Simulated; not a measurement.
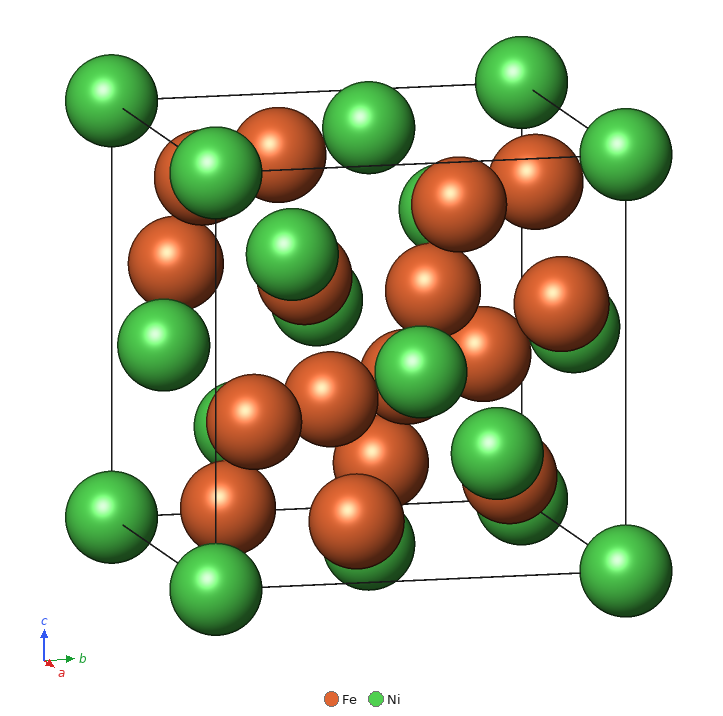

Spheres-only representation of a periodic structure, projected slightly off an axis. The frame is the conventional unit cell; atoms at its boundary are shown with their periodic copies. Cell: a = 6.551 Å, b = 6.551 Å, c = 6.551 Å, α = 90.00°, β = 90.00°, γ = 90.00°.

Describe the crystal.

- Chemical formula Fe2Ni.
- Space group: Fd-3m (No. 227). Lattice: face-centred cubic.
- Among the common structure types it is cubic Laves phase (C15, MgCu₂ type).
- The cell has 24 atoms, namely 16 Fe, 8 Ni.
- Each Fe has six Fe and six Ni (about 2.3 Å to Fe, 2.7 Å to Ni). Around each Ni lie twelve Fe and four Ni (about 2.7 Å to Fe, 2.8 Å to Ni).

Its origin is a structure listed in the Materials Project. Atoms and cell were optimised with the program, DFT PBE, scalar-relativistic, plane waves, PAW.

The PBE cell relaxation behind this (6 atoms in its input) took 3.2 min (wall time) on one thread of Arm Neoverse V1, with a peak memory of 0.59 GiB. The host was shared, and the program was a development build.
